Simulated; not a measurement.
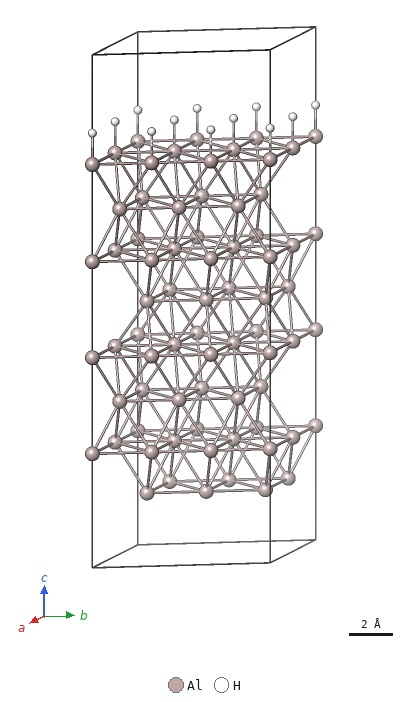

The input geometry (ball-and-stick view of the 2 × 3 repeat of the cell, with the vacuum cut short, seen slightly off an axis). An atom can appear more than once, as a periodic image.

Run report: Al$_{8}$H, geometry relaxation (part 1 of 2)

System: Al$_{8}$H (slab, 9 atoms in the cell).
Method: DFT PBEsol, scalar-relativistic, plane waves, PAW, no spin polarisation.

The structure derives from a Materials Project entry. The input holds or restrains some coordinates. It belongs to a series of runs on one base structure; here: H put at a top Al site.

What the program printed:
```
Engine: dft, x86_64-unknown-linux-gnu
Pseudopotentials: kind: paw
Pseudopotential: Al, paw, valence charge 3, recommended cutoff 420 eV (normal), Al.paw
Pseudopotential: H, paw, valence charge 1, recommended cutoff 420 eV (normal), H.paw
Functional definition: PBEsol
  exchange = pbesol_x
  correlation = pbesol_c
Crystal: 9 atoms, lattice volume = 246.022 Å³
Basis set: ecut = 420 eV, 4871 PW (Γ), exchange–correlation on 40×40×480 points (8 copies of the dense FFT grid, shifted against one another)
Bands: 22, of which v1, the nominal top of the filled ones, is band 13 counted from 1 (12 counted from 0)
Symmetry: 6 space group operations
Space group: P3m1 (ITA 156), of the structure as read, at distance tolerance 6.3e-5 Å
k-points: 19 of 144 (time reversal used)
Non-local potential: Al, projectors of the file, l = 0: 2, l = 1: 2, l = 2: 1
Non-local potential: H, projectors of the file, l = 0: 2, l = 1: 1
PAW form: soft (Blöchl's): semilocal exchange-correlation on the pseudo side does not see the compensation charge
PAW frozen core: Al, regenerated for the run's functional, and the local potential with it (the file was generated under x = pbe(κ = 0.804, μ = 0.2195149727645171), c = pbe(β = 0.06672455060314922))
PAW one-centre angular grid: Al, 110 points (default); XC on 64 Gauss nodes
PAW one-centre angular grid: H, 110 points (default); XC on 64 Gauss nodes
Initial density: superposition of atomic densities (neutral atoms: chi_scale 0, normalization atom), corrected by the library's trained network
Initial wavefunctions: pseudopotential atomic-orbital guess
Functional: x = pbesol(κ = 0.804, μ = 0.12345679012345678), c = pbesol(β = 0.046)
SCF iter   1: F=—  HF=-4210.683867 eV  |F-HF|=—  |Δ(HF+E_count)|=         —  Δρ=4.38e-3  dr2=2.79e0  ethr=1.77e-3  p=-0.075 e·Å  D=-5.54e-2 V/Å  ΔV_dip=1.96 eV  dr2_dipole=1.35e0  V_vac-E_F(+/−)=6.03/4.08 eV  ⟨swp⟩=11.7  Hψ=3432  notcnv=0  defer=1
efield: sawtooth ramp at fractional position 0.9739 (placed from the atoms, in the widest stretch of the axis that holds none; the zero of the levels goes with the place), width 0.0400; the density the first Hamiltonian is built on has a dipole p = -0.075 e·Å; the dipole correction subtracts the counter field D = -5.54e-2 V/Å, which shifts the + side's vacuum level by +1.96 eV against the − side's; the planar-averaged density in the ramp window peaks in size at 1.3e-5 e/Å³
preconditioner: auto → LDOS  [insulator: Δε(μ)=0.129 eV  Ē_g=7.273 eV  σ=0.100 eV  W_gap=0.57  n_scr=20 (ndim 8)  ℏωp=11.8 eV  f_vac=0.391  D(μ)=2.24/eV (n_scr^D=14)  ε∞_Penn≈3.6  β→1.0]
SCF iter   2: F=—  HF=-4210.649430 eV  |F-HF|=—  |Δ(HF+E_count)|=   3.44e-2  Δρ=1.99e-3  dr2=6.74e-1  ethr=1.77e-3  p=-0.061 e·Å  D=-4.52e-2 V/Å  ΔV_dip=1.60 eV  dr2_dipole=2.69e-1  V_vac-E_F(+/−)=5.65/4.06 eV  ⟨swp⟩=1.5  Hψ=604  notcnv=0  defer=29
SCF iter   3: F=—  HF=-4210.636949 eV  |F-HF|=—  |Δ(HF+E_count)|=   1.25e-2  Δρ=3.89e-4  dr2=4.81e-3  ethr=1.77e-3  p=-0.063 e·Å  D=-4.61e-2 V/Å  ΔV_dip=1.63 eV  dr2_dipole=9.16e-4  V_vac-E_F(+/−)=5.73/4.10 eV  ⟨swp⟩=1.2  Hψ=379  notcnv=0  defer=29
SCF iter   4: F=—  HF=-4210.636958 eV  |F-HF|=—  |Δ(HF+E_count)|=   8.33e-6  Δρ=9.33e-5  dr2=5.67e-5  ethr=1.92e-5  p=-0.063 e·Å  D=-4.63e-2 V/Å  ΔV_dip=1.64 eV  dr2_dipole=3.56e-6  V_vac-E_F(+/−)=5.74/4.10 eV  ⟨swp⟩=2.1  Hψ=574  notcnv=0  defer=36
iter 5 did not close the SCF: its close was put off for the readings that it lacked (scf_convergence_deferred on its scf_iter line)
SCF iter   5: F=-4210.636976 eV  HF=-4210.636976 eV  |F-HF|=4.75e-7  |Δ(HF+E_count)|=   1.85e-5  Δρ=2.58e-5  dr2=3.10e-6  ethr=2.27e-7  p=-0.063 e·Å  D=-4.65e-2 V/Å  ΔV_dip=1.64 eV  dr2_dipole=4.26e-7  V_vac-E_F(+/−)=5.74/4.10 eV  ⟨swp⟩=2.6  Hψ=649  notcnv=0  defer=35
SCF iter   6: F=-4210.636978 eV  HF=-4210.636978 eV  |F-HF|=3.44e-7  |Δ(HF+E_count)|=   1.77e-6  Δρ=6.16e-6  dr2=4.68e-7  ethr=1.24e-8  p=-0.063 e·Å  D=-4.65e-2 V/Å  ΔV_dip=1.64 eV  dr2_dipole=4.87e-8  V_vac-E_F(+/−)=5.75/4.10 eV  ⟨swp⟩=20.7  Hψ=4397  notcnv=0
SCF 1 converged in 6 iterations: F = -4210.636978 eV  dr2 = 4.68e-7
  greatest PAW one-centre occupation: 0.465 electrons in one spin orbital (limit 2), on the Al atom at site 0 (counted from 0), in its partial waves of l = 0
relax step   1: F+E_penalty+E_count = -4210.63697766 eV  Δ(F+E_penalty+E_count) = +0.000e0 eV  max|allowed force component| = 1.525e0 eV/Å  Δτ_max = 0.0000 Å  (6 SCF iters, dr2 threshold 2.25e-5 eV, accepted)
Initial density: handed on by an earlier stage of this run
Initial wavefunctions: those handed on with the density
iter 1 solved again at ethr=6.48e-4 eV; its pass at ethr=3.10e-3 eV (dr2=1.62e-1 eV) is discarded
SCF iter   1: F=—  HF=-4210.727279 eV  |F-HF|=—  |Δ(HF+E_count)|=         —  Δρ=6.01e-3  dr2=1.97e-1  ethr=6.48e-4  p=-0.063 e·Å  D=-4.65e-2 V/Å  ΔV_dip=1.64 eV  dr2_dipole=1.27e-2  V_vac-E_F(+/−)=5.78/4.13 eV  ⟨swp⟩=1.6  Hψ=2100  notcnv=0  defer=53
efield: sawtooth ramp at fractional position 0.9739 (handed on by an earlier solve), width 0.0400; the density the first Hamiltonian is built on has a dipole p = -0.063 e·Å; the dipole correction subtracts the counter field D = -4.65e-2 V/Å, which shifts the + side's vacuum level by +1.64 eV against the − side's; the planar-averaged density in the ramp window peaks in size at 1.1e-6 e/Å³
eigensolver tolerance schedule calibrated: the retry pair's looser diagonalisation under-reported the residual by θ = 0.18 (0.26/decade); ethr = c·dr2/N_el runs at the constant in force after the calibration composes with the one it found (an armed cap, an earlier calibration), c = 1.5e-2
preconditioner: auto → LDOS  [metal: Δε(μ)=0.045 eV  Ē_g=7.301 eV  σ=0.100 eV  W_gap=0.25  n_scr=20 (ndim 8)  ℏωp=11.8 eV  f_vac=0.395  D(μ)=2.68/eV (n_scr^D=14)  β→1.0]
SCF iter   2: F=—  HF=-4210.703856 eV  |F-HF|=—  |Δ(HF+E_count)|=   2.34e-2  Δρ=1.42e-3  dr2=4.78e-2  ethr=1.17e-4  p=-0.058 e·Å  D=-4.29e-2 V/Å  ΔV_dip=1.52 eV  dr2_dipole=1.86e-2  V_vac-E_F(+/−)=5.63/4.12 eV  ⟨swp⟩=3.1  Hψ=799  notcnv=0  defer=53
SCF iter   3: F=—  HF=-4210.701921 eV  |F-HF|=—  |Δ(HF+E_count)|=   1.93e-3  Δρ=5.29e-4  dr2=4.82e-3  ethr=2.83e-5  p=-0.061 e·Å  D=-4.51e-2 V/Å  ΔV_dip=1.59 eV  dr2_dipole=1.27e-3  V_vac-E_F(+/−)=5.72/4.12 eV  ⟨swp⟩=2.5  Hψ=661  notcnv=0  defer=54
SCF iter   4: F=—  HF=-4210.701714 eV  |F-HF|=—  |Δ(HF+E_count)|=   2.07e-4  Δρ=2.27e-4  dr2=1.23e-3  ethr=2.86e-6  p=-0.062 e·Å  D=-4.54e-2 V/Å  ΔV_dip=1.60 eV  dr2_dipole=3.48e-4  V_vac-E_F(+/−)=5.73/4.12 eV  ⟨swp⟩=2.9  Hψ=734  notcnv=0  defer=54
SCF iter   5: F=-4210.701623 eV  HF=-4210.701656 eV  |F-HF|=3.33e-5  |Δ(HF+E_count)|=   5.83e-5  Δρ=5.64e-5  dr2=3.51e-5  ethr=5.92e-8  p=-0.062 e·Å  D=-4.57e-2 V/Å  ΔV_dip=1.62 eV  dr2_dipole=9.29e-6  V_vac-E_F(+/−)=5.74/4.12 eV  ⟨swp⟩=20.8  Hψ=4708  notcnv=0
SCF 2 converged in 5 iterations: F = -4210.701623 eV  dr2 = 3.51e-5
relax step   2: F+E_penalty+E_count = -4210.70162283 eV  Δ(F+E_penalty+E_count) = -6.465e-2 eV  max|allowed force component| = 3.740e-1 eV/Å  Δτ_max = 0.1562 Å  (5 SCF iters, dr2 threshold 1.00e-4 eV, accepted)
SCF iter   1: F=—  HF=-4210.710849 eV  |F-HF|=—  |Δ(HF+E_count)|=         —  Δρ=1.36e-3  dr2=4.26e-2  ethr=1.05e-3  p=-0.062 e·Å  D=-4.57e-2 V/Å  ΔV_dip=1.62 eV  dr2_dipole=8.10e-3  V_vac-E_F(+/−)=5.74/4.12 eV  ⟨swp⟩=3.2  Hψ=1083  notcnv=0  defer=53
efield: sawtooth ramp at fractional position 0.9739 (handed on by an earlier solve), width 0.0400; the density the first Hamiltonian is built on has a dipole p = -0.062 e·Å; the dipole correction subtracts the counter field D = -4.57e-2 V/Å, which shifts the + side's vacuum level by +1.62 eV against the − side's; the planar-averaged density in the ramp window peaks in size at 2.3e-6 e/Å³
preconditioner: auto → LDOS  [metal: Δε(μ)=0.017 eV  Ē_g=7.294 eV  σ=0.100 eV  W_gap=0.09  n_scr=20 (ndim 8)  ℏωp=11.8 eV  f_vac=0.393  D(μ)=2.79/eV (n_scr^D=16)  β→1.0]
SCF iter   2: F=—  HF=-4210.708746 eV  |F-HF|=—  |Δ(HF+E_count)|=   2.10e-3  Δρ=4.29e-4  dr2=2.81e-3  ethr=1.70e-4  p=-0.064 e·Å  D=-4.70e-2 V/Å  ΔV_dip=1.66 eV  dr2_dipole=1.32e-4  V_vac-E_F(+/−)=5.78/4.12 eV  ⟨swp⟩=1.7  Hψ=637  notcnv=0  defer=53
SCF iter   3: F=—  HF=-4210.708413 eV  |F-HF|=—  |Δ(HF+E_count)|=   3.34e-4  Δρ=1.83e-4  dr2=1.10e-3  ethr=1.12e-5  p=-0.064 e·Å  D=-4.70e-2 V/Å  ΔV_dip=1.66 eV  dr2_dipole=2.71e-4  V_vac-E_F(+/−)=5.78/4.12 eV  ⟨swp⟩=2.6  Hψ=689  notcnv=0  defer=53
SCF iter   4: F=—  HF=-4210.708329 eV  |F-HF|=—  |Δ(HF+E_count)|=   8.34e-5  Δρ=4.61e-5  dr2=1.63e-5  ethr=4.41e-6  p=-0.064 e·Å  D=-4.71e-2 V/Å  ΔV_dip=1.66 eV  dr2_dipole=1.99e-7  V_vac-E_F(+/−)=5.78/4.12 eV  ⟨swp⟩=1.6  Hψ=470  notcnv=0  defer=53
iter 5 did not close the SCF: its close was put off until two iterations running show no level that it waits for move by more than its bar (scf_convergence_deferred on its scf_iter line)
SCF iter   5: F=-4210.708331 eV  HF=-4210.708332 eV  |F-HF|=1.08e-6  |Δ(HF+E_count)|=   2.96e-6  Δρ=7.39e-6  dr2=1.08e-6  ethr=3.50e-8  p=-0.064 e·Å  D=-4.71e-2 V/Å  ΔV_dip=1.66 eV  dr2_dipole=3.74e-7  V_vac-E_F(+/−)=5.79/4.12 eV  ⟨swp⟩=21.3  Hψ=4501  notcnv=0
iter 6 did not close the SCF: its close was put off until two iterations running show no level that it waits for move by more than its bar (scf_convergence_deferred on its scf_iter line)
SCF iter   6: F=-4210.708332 eV  HF=-4210.708332 eV  |F-HF|=7.04e-9  |Δ(HF+E_count)|=   2.20e-7  Δρ=2.78e-6  dr2=6.05e-8  ethr=4.32e-9  p=-0.064 e·Å  D=-4.71e-2 V/Å  ΔV_dip=1.66 eV  dr2_dipole=9.21e-10  V_vac-E_F(+/−)=5.79/4.12 eV  ⟨swp⟩=11.4  Hψ=3046  notcnv=0
SCF iter   7: F=-4210.708332 eV  HF=-4210.708332 eV  |F-HF|=4.37e-9  |Δ(HF+E_count)|=   4.26e-8  Δρ=4.86e-7  dr2=1.35e-9  ethr=2.42e-10  p=-0.064 e·Å  D=-4.71e-2 V/Å  ΔV_dip=1.66 eV  dr2_dipole=1.38e-10  V_vac-E_F(+/−)=5.79/4.12 eV  ⟨swp⟩=9.8  Hψ=2885  notcnv=0
SCF 3 converged in 7 iterations: F = -4210.708332 eV  dr2 = 1.35e-9
relax step   3: F+E_penalty+E_count = -4210.70833249 eV  Δ(F+E_penalty+E_count) = -6.710e-3 eV  max|allowed force component| = 5.461e-2 eV/Å  Δτ_max = 0.0549 Å  (7 SCF iters, dr2 threshold 8.74e-6 eV, accepted)
SCF iter   1: F=—  HF=-4210.709090 eV  |F-HF|=—  |Δ(HF+E_count)|=         —  Δρ=6.26e-4  dr2=4.27e-3  ethr=3.63e-4  p=-0.064 e·Å  D=-4.71e-2 V/Å  ΔV_dip=1.66 eV  dr2_dipole=1.07e-5  V_vac-E_F(+/−)=5.79/4.12 eV  ⟨swp⟩=2.4  Hψ=1000  notcnv=0  defer=53
efield: sawtooth ramp at fractional position 0.9739 (handed on by an earlier solve), width 0.0400; the density the first Hamiltonian is built on has a dipole p = -0.064 e·Å; the dipole correction subtracts the counter field D = -4.71e-2 V/Å, which shifts the + side's vacuum level by +1.66 eV against the − side's; the planar-averaged density in the ramp window peaks in size at 1.6e-6 e/Å³
preconditioner: auto → LDOS  [metal: Δε(μ)=0.015 eV  Ē_g=7.293 eV  σ=0.100 eV  W_gap=0.08  n_scr=20 (ndim 8)  ℏωp=11.8 eV  f_vac=0.392  D(μ)=2.76/eV (n_scr^D=16)  β→1.0]
SCF iter   2: F=—  HF=-4210.708792 eV  |F-HF|=—  |Δ(HF+E_count)|=   2.98e-4  Δρ=2.07e-4  dr2=2.85e-3  ethr=1.71e-5  p=-0.064 e·Å  D=-4.71e-2 V/Å  ΔV_dip=1.66 eV  dr2_dipole=1.91e-3  V_vac-E_F(+/−)=5.79/4.13 eV  ⟨swp⟩=2.5  Hψ=737  notcnv=0  defer=53
SCF iter   3: F=—  HF=-4210.708686 eV  |F-HF|=—  |Δ(HF+E_count)|=   1.06e-4  Δρ=4.18e-5  dr2=1.25e-5  ethr=1.14e-5  p=-0.064 e·Å  D=-4.71e-2 V/Å  ΔV_dip=1.67 eV  dr2_dipole=2.22e-6  V_vac-E_F(+/−)=5.79/4.12 eV  ⟨swp⟩=1.3  Hψ=387  notcnv=0  defer=53
SCF iter   4: F=—  HF=-4210.708783 eV  |F-HF|=—  |Δ(HF+E_count)|=   9.66e-5  Δρ=1.45e-5  dr2=2.03e-6  ethr=5.01e-8  p=-0.064 e·Å  D=-4.71e-2 V/Å  ΔV_dip=1.66 eV  dr2_dipole=1.07e-10  V_vac-E_F(+/−)=5.78/4.12 eV  ⟨swp⟩=2.8  Hψ=707  notcnv=0  defer=53
SCF iter   5: F=—  HF=-4210.708783 eV  |F-HF|=—  |Δ(HF+E_count)|=   2.30e-7  Δρ=7.79e-6  dr2=9.13e-7  ethr=8.14e-9  p=-0.064 e·Å  D=-4.70e-2 V/Å  ΔV_dip=1.66 eV  dr2_dipole=3.11e-7  V_vac-E_F(+/−)=5.78/4.12 eV  ⟨swp⟩=2.4  Hψ=634  notcnv=0  defer=53
SCF iter   6: F=—  HF=-4210.708783 eV  |F-HF|=—  |Δ(HF+E_count)|=   4.84e-8  Δρ=2.77e-6  dr2=1.44e-7  ethr=3.65e-9  p=-0.064 e·Å  D=-4.70e-2 V/Å  ΔV_dip=1.66 eV  dr2_dipole=5.84e-8  V_vac-E_F(+/−)=5.78/4.12 eV  ⟨swp⟩=1.5  Hψ=442  notcnv=0  defer=53
SCF iter   7: F=-4210.708783 eV  HF=-4210.708783 eV  |F-HF|=4.82e-9  |Δ(HF+E_count)|=   1.37e-8  Δρ=4.87e-7  dr2=5.44e-9  ethr=4.00e-10  p=-0.064 e·Å  D=-4.70e-2 V/Å  ΔV_dip=1.66 eV  dr2_dipole=2.57e-9  V_vac-E_F(+/−)=5.78/4.12 eV  ⟨swp⟩=17.5  Hψ=3527  notcnv=0
SCF 4 converged in 7 iterations: F = -4210.708783 eV  dr2 = 5.44e-9
relax step   4: F+E_penalty+E_count = -4210.70878317 eV  Δ(F+E_penalty+E_count) = -4.507e-4 eV  max|allowed force component| = 1.948e-3 eV/Å  Δτ_max = 0.0218 Å  (7 SCF iters, accepted)
```

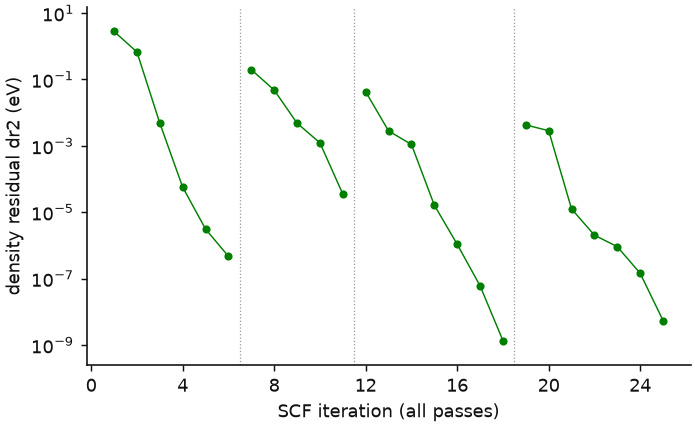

Convergence of the self-consistent field: density residual dr2 against the SCF iteration. The dotted lines part the SCF passes of the relaxation: geometry steps, rejected trials and re-solves on a re-selected basis. The passes take 6, 5, 7 and 7 iterations.

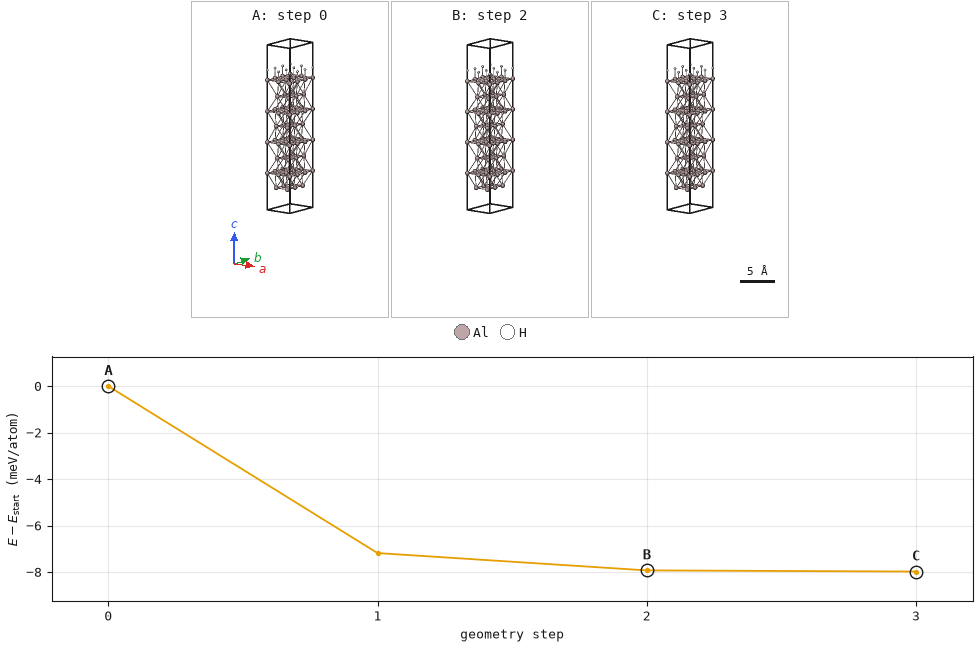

Frames of the restrained relaxation (ball-and-stick view of the 2 × 3 repeat of the cell, with the vacuum cut short, seen slightly off an axis) above the curves, on which the letters mark them (the first geometry is step 0 here and step 1 in the log).

Time and hardware: the PBEsol relaxation behind this (9 atoms in its input) needed 30 s of wall time on 2 threads of Intel Xeon at 2.7 GHz, with a peak memory of 0.49 GiB. Launch command: `dft run input.yaml --threads 2 --pin off --max-ram 5120MiB --backend cpu --events-out ev --progress --plain --runs-dir out`. The host was shared, and the program was a development build.
